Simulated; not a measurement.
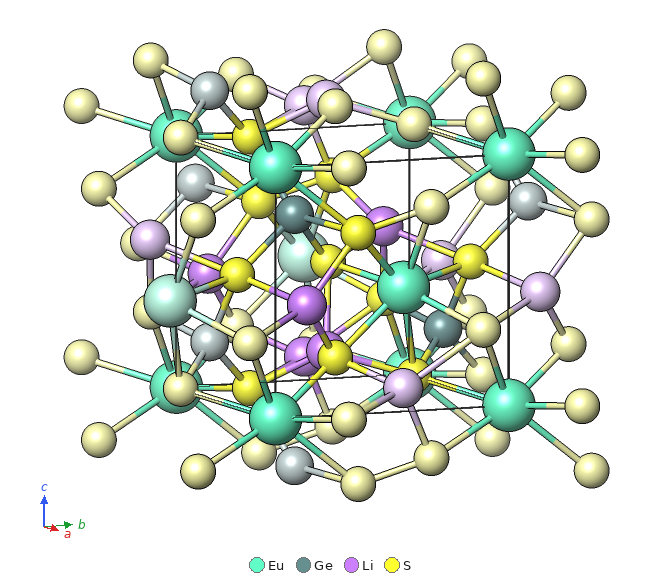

A ball-and-stick rendering, viewed slightly off an axis. The simulation cell is outlined; an atom on or near a face, edge or corner is repeated at each equivalent position. Bonded atoms from the next cells complete the picture, in fainter colours.

The composition is Li2EuGeS4.

Q: Coordination numbers?

A: As the bonds are drawn, the neighbour counts come to Li 4, Eu 6 to 7 (mean 6.5), Ge 4 and S 4 to 6 (mean 4.9).

Q: Can this be described as an ordered crystal structure?

A: No. The atoms show no order inside the cell (space group P1); it is a periodic model of a disordered solid.

Provenance: a structure based on an entry of the Crystallography Open Database. It was relaxed with DFT PBEsol, scalar-relativistic, plane waves, PAW under a constraint or pressure on the cell, so some stress remains.

Run time: the PBEsol cell relaxation behind this (16 atoms in its input) took 29 s of wall time on 8 threads of Arm Neoverse V2, with a peak memory of 0.61 GiB. The host was shared with other jobs. The program was a development build.
